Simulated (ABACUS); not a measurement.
# Electronic-structure run of Er

System: Er (P6₃/mmc, 2 atoms in the cell).
Method: Kohn-Sham DFT of a periodic cell, PBE, PseudoDojo NC SR 0.4.1 PBE standard, lanthanides 3+ (f in core), no spin polarisation (ABACUS 3.10.1).

The structure derives from an entry of the Crystallography Open Database. It belongs to a series of runs on one base structure; here: bands on the converged density.

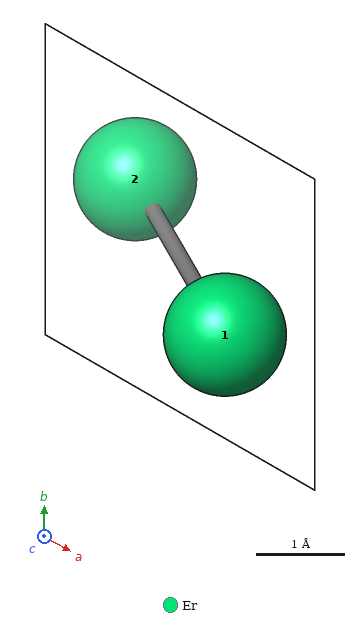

Figure 1. The structure (ball-and-stick view of the cell of the calculation, along the c axis; atoms are numbered from 1 in the order of the input). Near neighbours in the crystal (not all of them lie inside the picture): Er has 12 Er at 3.47 to 3.56 Å.

Key numbers:

```json
{"quantity": "outcome", "value": "converged"}
{"quantity": "space group (tolerance 0.01 Å)", "value": "P6₃/mmc (194)"}
{"quantity": "electrons treated", "value": "22"}
{"quantity": "Fermi energy of the self-consistent step", "value": "10.158 eV"}
{"quantity": "hardware", "value": "4 threads of AMD EPYC (Zen 5), 16 GiB of memory available, shared host"}
{"quantity": "wall time", "value": "0.69 s (CPU time 2.5 s)"}
{"quantity": "peak memory", "value": "0.4 GiB"}
```

Notes:

Points of doubt noted for this run: f electrons in core; home made orbitals.

Input:
```
INPUT_PARAMETERS
suffix              Er
calculation         nscf
basis_type          lcao
pseudo_dir          ./
orbital_dir         ./
symmetry            -1
dft_functional      pbe
ecutwfc             100.0
pseudo_rcut         10
nspin               1
nbands              21
ks_solver           genelpa
smearing_method     fd
smearing_sigma      0.00367493
scf_thr             1e-07
scf_nmax            100
mixing_type         broyden
mixing_beta         0.7
init_chg            file
out_band            1
```

File STRU:
```
ATOMIC_SPECIES
Er 167.2590 Er.upf

NUMERICAL_ORBITAL
Er_confined-atom_8au_3s2p2d1f.orb

LATTICE_CONSTANT
1.8897261246

LATTICE_VECTORS
3.5588000000 0.0000000000 0.0000000000
-1.7794000000 3.0820112070 0.0000000000
0.0000000000 0.0000000000 5.5874000000

ATOMIC_POSITIONS
Direct

Er
0.0
2
0.6666666667 0.3333333333 0.7500000000 1 1 1
0.3333333333 0.6666666667 0.2500000000 1 1 1
```

File KPT:
```
K_POINTS
12
Line
0.00000000 0.00000000 0.00000000 10 // G
0.50000000 0.00000000 0.00000000 10 // M
0.33333333 0.33333333 0.00000000 10 // K
0.00000000 0.00000000 0.00000000 10 // G
0.00000000 0.00000000 0.50000000 10 // A
0.50000000 0.00000000 0.50000000 10 // L
0.33333333 0.33333333 0.50000000 10 // H
0.00000000 0.00000000 0.50000000 1 // A
0.50000000 0.00000000 0.50000000 10 // L
0.50000000 0.00000000 0.00000000 1 // M
0.33333333 0.33333333 0.00000000 10 // K
0.33333333 0.33333333 0.50000000 1 // H
```

Run as:
```bash
OMP_NUM_THREADS=1 mpirun -np 4 abacus > log
```

Log:
```
ABACUS v3.10.1

               Atomic-orbital Based Ab-initio Computation at UStc

 ------------------------------------------------------------------------------------

 READING GENERAL INFORMATION
                           global_out_dir = OUT.Er/
                           global_in_card = INPUT
                               pseudo_dir = ./
                              orbital_dir = ./
                                    DSIZE = 4
                                    GSIZE = 1

 READING UNITCELL INFORMATION
                                    ntype = 1
                  lattice constant (Bohr) = 1.88973
              lattice constant (Angstrom) = 1

 READING ATOM TYPE 1
                               atom label = Er
                      L=0, number of zeta = 3
                      L=1, number of zeta = 2
                      L=2, number of zeta = 2
                      L=3, number of zeta = 1
             number of atom for this type = 2

                        TOTAL ATOM NUMBER = 2
DIRECT COORDINATES
    atom                   x                   y                   z     mag                  vx                  vy                  vz
taud_Er1            0.6666666667        0.3333333333        0.7500000000  0.0000        0.0000000000        0.0000000000        0.0000000000
taud_Er2            0.3333333333        0.6666666667        0.2500000000  0.0000        0.0000000000        0.0000000000        0.0000000000

                          Volume (Bohr^3) = 413.565
                             Volume (A^3) = 61.284

 Lattice vectors: (Cartesian coordinate: in unit of a_0)
              +3.5588                  +0                  +0
              -1.7794            +3.08201                  +0
                   +0                  +0             +5.5874
 Reciprocal vectors: (Cartesian coordinate: in unit of 2 pi/a_0)
            +0.280994           +0.162232                  -0
                   -0           +0.324463                  -0
                   +0                  -0           +0.178974
 The esolver type has been set to : ksdft_lcao

                PAO radial cut off (Bohr) = 10

 Read in pseudopotential file is Er.upf
                     pseudopotential type = NC
          exchange-correlation functional = PBE
                 nonlocal core correction = 1
                        valence electrons = 11
                                     lmax = 3
                           number of zeta = 4
                     number of projectors = 7
                           L of projector = 0
                           L of projector = 0
                           L of projector = 1
                           L of projector = 1
                           L of projector = 2
                           L of projector = 2
                           L of projector = 3
     initial pseudo atomic orbital number = 20

 SETUP THE ELECTRONS NUMBER
            electron number of element Er = 11
      total electron number of element Er = 22
            AUTOSET number of electrons:  = 22
                           occupied bands = 11
                                   NLOCAL = 52
                                   NBANDS = 21
                                   NBANDS = 21
                                   NLOCAL = 52

 SETUP THE PLANE WAVE BASIS
 energy cutoff for charge/potential (unit:Ry) = 400
            fft grid for charge/potential = [ 45, 45, 72 ]
                        fft grid division = [ 5, 5, 3 ]
        big fft grid for charge/potential = [ 9, 9, 24 ]
                                     nbxx = 486
                                     nrxx = 36450

 SETUP PLANE WAVES FOR CHARGE/POTENTIAL
                    number of plane waves = 55855
                         number of sticks = 1261

 PARALLEL PW FOR CHARGE/POTENTIAL
     PROC   COLUMNS(POT)             PW
        1            314          13964
        2            316          13964
        3            316          13964
        4            315          13963
 --------------- sum -------------------
        4           1261          55855
                            number of |g| = 2398
                                  max |g| = 36.1737
                                  min |g| = 0.105277

----------- Double Check Mixing Parameters Begin ------------
mixing_type: broyden
mixing_beta: 0.7
mixing_gg0: 1
mixing_gg0_min: 0.1
mixing_ndim: 8
----------- Double Check Mixing Parameters End ------------

 SETUP K-POINTS
                                    nspin = 1
                                   nkstot = 93
K-POINTS DIRECT COORDINATES
 KPOINTS    DIRECT_X    DIRECT_Y    DIRECT_Z  WEIGHT
       1  0.00000000  0.00000000  0.00000000  1.0000
       2  0.05000000  0.00000000  0.00000000  1.0000
       3  0.10000000  0.00000000  0.00000000  1.0000
       4  0.15000000  0.00000000  0.00000000  1.0000
       5  0.20000000  0.00000000  0.00000000  1.0000
       6  0.25000000  0.00000000  0.00000000  1.0000
       7  0.30000000  0.00000000  0.00000000  1.0000
       8  0.35000000  0.00000000  0.00000000  1.0000
       9  0.40000000  0.00000000  0.00000000  1.0000
      10  0.45000000  0.00000000  0.00000000  1.0000
      11  0.50000000  0.00000000  0.00000000  1.0000
      12  0.48333333  0.03333333  0.00000000  1.0000
      13  0.46666667  0.06666667  0.00000000  1.0000
      14  0.45000000  0.10000000  0.00000000  1.0000
      15  0.43333333  0.13333333  0.00000000  1.0000
      16  0.41666666  0.16666666  0.00000000  1.0000
      17  0.40000000  0.20000000  0.00000000  1.0000
      18  0.38333333  0.23333333  0.00000000  1.0000
      19  0.36666666  0.26666666  0.00000000  1.0000
      20  0.35000000  0.30000000  0.00000000  1.0000
      21  0.33333333  0.33333333  0.00000000  1.0000
      22  0.30000000  0.30000000  0.00000000  1.0000
      23  0.26666666  0.26666666  0.00000000  1.0000
      24  0.23333333  0.23333333  0.00000000  1.0000
      25  0.20000000  0.20000000  0.00000000  1.0000
      26  0.16666666  0.16666666  0.00000000  1.0000
      27  0.13333333  0.13333333  0.00000000  1.0000
      28  0.10000000  0.10000000  0.00000000  1.0000
      29  0.06666667  0.06666667  0.00000000  1.0000
      30  0.03333333  0.03333333  0.00000000  1.0000
[... 63 further k points ...]

           k-point number in this process = 93
       minimum distributed K point number = 93

[... K-POINTS CARTESIAN COORDINATES: 93 rows ...]

[... K-POINTS DIRECT COORDINATES: 93 rows ...]

 SETUP PLANE WAVES FOR WAVE FUNCTIONS
     energy cutoff for wavefunc (unit:Ry) = 100
              fft grid for wave functions = [ 45, 45, 72 ]
                    number of plane waves = 8519
                         number of sticks = 361

 PARALLEL PW FOR WAVE FUNCTIONS
     PROC   COLUMNS(POT)             PW
        1             90           2130
        2             89           2129
        3             91           2129
        4             91           2131
 --------------- sum -------------------
        4            361           8519

 SET NONLOCAL PSEUDOPOTENTIAL PROJECTORS
 max number of nonlocal projetors among all species is 7

 -------------------------------------------
 NONSELF-CONSISTENT
 -------------------------------------------

 SETUP SEARCHING RADIUS FOR PROGRAM TO SEARCH ADJACENT ATOMS
                  longest orb rcut (Bohr) = 8
   longest nonlocal projector rcut (Bohr) = 2.54
                     search radius (Bohr) = 21.1
              searching radius is (Bohr)) = 21.1
         searching radius unit is (Bohr)) = 1.89
                         PeriodicBoundary = 1
                        Radius(unit:lat0) = 11.2
                                   glayer = [ 5, 5, 3 ]
                             glayer_minus = [ 4, 4, 2 ]

Find the coordinate range of the input atom(unit:lat0).
                                  min_tau = [ -21.4, -11.3, -9.78 ]
                                  max_tau = [ 23.1, 14.4, 15.4 ]
                                BoxNumber = [ 9, 9, 5 ]

 SETUP EXTENDED REAL SPACE GRID FOR GRID INTEGRATION
                          real space grid = [ 45, 45, 72 ]
                 big cell numbers in grid = [ 9, 9, 24 ]
             meshcell numbers in big cell = [ 5, 5, 3 ]
                        extended fft grid = [ 13, 13, 19 ]
                dimension of extened grid = [ 36, 36, 63 ]
                            UnitCellTotal = 75
              Atom number in sub-FFT-grid = 2
    Local orbitals number in sub-FFT-grid = 52
                                ParaV.nnr = 31434
                                 init_chg = file
 try to read charge from file
 Read in the charge density: OUT.Er//Er-CHARGE-DENSITY.restart

 LCAO ALGORITHM --------------- ION=   1  ELEC=   1--------------------------------
[... levels at 93 k points of this process ...]

 Density error is 0.00000000000
----------------------------------------------------------
     Energy           Rydberg                 eV
----------------------------------------------------------
 E_KohnSham     -180.5965732684      -2457.1424357250
 E_KS(sigma->0) -180.5957245273      -2457.1308880094
 E_Harris       -180.5965732684      -2457.1424357250
 E_band         -20.8991572645       -284.3476221949
 E_one_elec     -42.3337818907       -575.9806516031
 E_Hartree      25.9299982793        352.7957257282
 E_xc           -46.0224930113       -626.1681411185
 E_Ewald        -118.1685991634      -1607.7662733003
 E_entropy(-TS) -0.0016974823        -0.0230954313
 E_descf        0.0000000000         0.0000000000
 E_exx          0.0000000000         0.0000000000
 E_Fermi        0.7524033496         10.2369727492
----------------------------------------------------------

 charge density convergence is achieved
 final etot is -2457.1424357 eV
 EFERMI = 10.236972749 eV

 STATE ENERGY(eV) AND OCCUPATIONS    NSPIN == 1
 1/93 kpoint (Cartesian) = 0.0000 0.0000 0.0000 (1737 pws)
       1       -40.6695      0.0215054
       2       -40.6197      0.0215054
       3       -14.8252      0.0215054
       4       -14.3200      0.0215054
       5       -14.3200      0.0215054
       6       -14.2234      0.0215054
       7       -14.2234      0.0215054
       8       -14.1855      0.0215054
       9        4.69704      0.0215054
      10        7.91757      0.0215054
      11        11.2108    7.48239e-11
      12        12.1569    4.53297e-19
      13        12.1569    4.53297e-19
      14        12.5089    3.97424e-22
      15        12.8625    3.36790e-25
      16        12.8625    3.36790e-25
      17        13.3860    9.55389e-30
      18        13.3860    9.55389e-30
      19        15.6311    3.01973e-49
      20        15.6311    3.01973e-49
      21        18.2208    9.68783e-72

 2/93 kpoint (Cartesian) = 0.014050 0.0081116 0.0000 (1733 pws)
       1       -40.6686      0.0215054
       2       -40.6194      0.0215054
       3       -14.8205      0.0215054
       4       -14.3298      0.0215054
       5       -14.3234      0.0215054
       6       -14.2337      0.0215054
       7       -14.2246      0.0215054
       8       -14.1878      0.0215054
       9        4.75679      0.0215054
      10        7.97728      0.0215054
      11        11.1431    2.89516e-10
      12        11.9650    2.10349e-17
      13        12.2130    1.47579e-19
      14        12.6544    2.16368e-23
      15        12.7877    1.50487e-24
      16        12.9165    1.14321e-25
      17        13.2917    6.29925e-29
      18        13.3219    3.44423e-29
      19        15.6851    1.02473e-49
      20        15.7788    1.57280e-50
      21        18.2517    5.21977e-72

 3/93 kpoint (Cartesian) = 0.028099 0.016223 0.0000 (1737 pws)
       1       -40.6662      0.0215054
       2       -40.6186      0.0215054
       3       -14.8065      0.0215054
       4       -14.3582      0.0215054
       5       -14.3330      0.0215054
       6       -14.2636      0.0215054
       7       -14.2284      0.0215054
       8       -14.1946      0.0215054
       9        4.93330      0.0215054
      10        8.15085      0.0215054
      11        10.9600    1.12784e-08
      12        11.6233    1.95348e-14
      13        12.3807    5.15606e-21
      14        12.5689    1.19645e-22
      15        12.9008    1.56540e-25
      16        13.0687    5.45380e-27
      17        13.0776    4.56333e-27
      18        13.1531    1.00691e-27
      19        15.8239    6.38752e-51
      20        16.1592    7.80907e-54
      21        18.3037    1.84416e-72

 4/93 kpoint (Cartesian) = 0.042149 0.024335 0.0000 (1735 pws)
       1       -40.6623      0.0215054
       2       -40.6173      0.0215054
       3       -14.7838      0.0215054
       4       -14.4025      0.0215054
       5       -14.3477      0.0215054
       6       -14.3094      0.0215054
       7       -14.2346      0.0215054
       8       -14.2059      0.0215054
       9        5.21833      0.0215054
      10        8.41931      0.0215054
      11        10.7005    2.02623e-06
      12        11.2471    3.62061e-11
      13        12.2883    3.27441e-20
      14        12.6579    2.01556e-23
      15        12.8044    1.07754e-24
      16        12.9268    9.30347e-26
      17        13.1675    7.54959e-28
      18        13.3422    2.29727e-29
      19        16.0007    1.85902e-52
      20        16.6711    2.79304e-58
      21        18.2949    2.19747e-72

 5/93 kpoint (Cartesian) = 0.056199 0.032446 0.0000 (1744 pws)
       1       -40.6572      0.0215054
       2       -40.6158      0.0215054
       3       -14.7537      0.0215054
       4       -14.4584      0.0215054
       5       -14.3657      0.0215054
       6       -14.3657      0.0215054
       7       -14.2429      0.0215054
       8       -14.2217      0.0215054
       9        5.59803      0.0215054
      10        8.74171      0.0215054
      11        10.4032    0.000746593
      12        10.8873    4.83244e-08
      13        12.0053    9.39642e-18
      14        12.5458    1.89991e-22
      15        12.6833    1.21221e-23
      16        13.0404    9.59622e-27
      17        13.4788    1.49266e-30
      18        13.7016    1.73435e-32
      19        16.1768    5.49014e-54
      20        17.2461    2.83394e-63
      21        18.1742    2.46027e-71

 6/93 kpoint (Cartesian) = 0.070248 0.040558 0.0000 (1738 pws)
       1       -40.6514      0.0215054
       2       -40.6144      0.0215054
       3       -14.7177      0.0215054
       4       -14.5206      0.0215054
       5       -14.4264      0.0215054
       6       -14.3851      0.0215054
       7       -14.2524      0.0215054
       8       -14.2418      0.0215054
       9        6.05255      0.0215054
      10        9.03772      0.0215054
      11        10.1022      0.0201448
      12        10.5937    1.71129e-05
      13        11.7992    5.80191e-16
      14        12.3128    2.00653e-20
      15        12.4496    1.30064e-21
      16        13.5208    6.44891e-31
      17        13.8449    9.88092e-34
      18        14.1394    2.73425e-36
      19        16.3297    2.58249e-55
      20        17.8391    2.00083e-68
      21        17.9510    2.13472e-69

[... levels at 87 further k points ...]

 --------------------------------------------
 !FINAL_ETOT_IS -2457.142435725018 eV
 --------------------------------------------

 Output bands in file: OUT.Er/BANDS_1.dat
```

Standard output:
```
ABACUS
v3.10.1

               Atomic-orbital Based Ab-initio Computation at UStc

 UNIFORM GRID DIM        : 45 * 45 * 72
 UNIFORM GRID DIM(BIG)   : 9 * 9 * 24
 ---------------------------------------------------------
 ---------------------------------------------------------
 SPIN    KPOINTS         PROCESSORS  THREADS     NBASE
 1       93              4           4           52
 ---------------------------------------------------------
 Use Systematically Improvable Atomic bases
 ---------------------------------------------------------
 ELEMENT ORBITALS        NBASE       NATOM       XC
 Er      3s2p2d1f-8au    26          2
 ---------------------------------------------------------
 Initial plane wave basis and FFT box
 ---------------------------------------------------------
 -------------------------------------------
 NONSELF-CONSISTENT :
 -------------------------------------------
 START CHARGE      : file
 ITER       ETOT/eV          EDIFF/eV         DRHO     TIME/s
 GE1     -2.45714244e+03   0.00000000e+00   0.0000e+00   0.33
```
